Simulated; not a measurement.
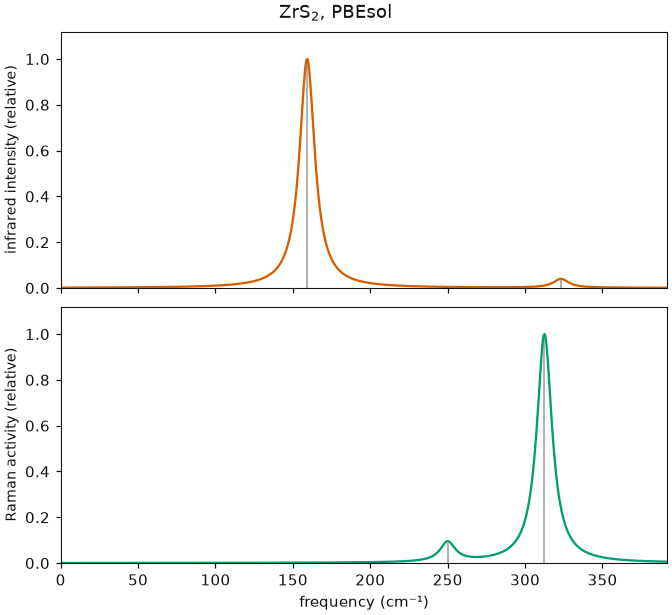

The figure shows the infrared and Raman spectrum of the zone-centre phonons for ZrS₂, space group P-3m1 (No. 164). Lines are broadened by Lorentzians of 12 cm⁻¹ full width; each panel is scaled to its strongest line. These are zero-field (TO) frequencies; inactive modes don't show.

Structure:
```cif
data_structure
_symmetry_space_group_name_H-M 'P 1'
_symmetry_Int_Tables_number 1
_cell_length_a 3.6274
_cell_length_b 3.6274
_cell_length_c 5.8868
_cell_angle_alpha 90.000
_cell_angle_beta 90.000
_cell_angle_gamma 120.000
_cell_volume 67.08
loop_
_atom_site_label
_atom_site_type_symbol
_atom_site_fract_x
_atom_site_fract_y
_atom_site_fract_z
_atom_site_occupancy
Zr1 Zr 0.00000 0.00000 0.00000 1
S1 S 0.66667 0.33333 0.75316 1
S2 S 0.33333 0.66667 0.24684 1
```

Calculation: static Raman activity and infrared intensity of zone-centre phonons of an insulator with atoms at rest in the given cell, summed over the level, zero field, imaginary frequencies are negative; plane waves with PAW datasets. Level: PBEsol, no spin polarisation.

```json
{"setting": "wave cutoff", "value": "420 eV"}
{"setting": "k mesh", "value": "12×12×6"}
{"setting": "occupations", "value": "fixed"}
{"setting": "pressure", "value": "0 GPa"}
```

Question: Which are the strongest infrared lines?

Answer: The strongest infrared line is at 159.2 cm⁻¹, and no other reaches 6 % of it.

Question: Which are the strongest Raman lines?

Answer: The strongest Raman line is at 312.5 cm⁻¹, followed by 250.0 (9 % of it).

Question: Do the two spectra share lines, and what does that say about the symmetry?

Answer: No mode is active in both spectra, the mutual exclusion of a crystal with an inversion centre.

Run time: the PBEsol phonon run behind this took 31 min of wall time on one thread of Arm Neoverse V1, with a peak memory of 2.8 GiB. Launch command: `dft run input.yaml --threads 1 --pin off --max-ram 4096MiB --backend cpu --events-out ev --progress --plain --runs-dir out`. The host was shared, so the time is rough. The program was a development build.
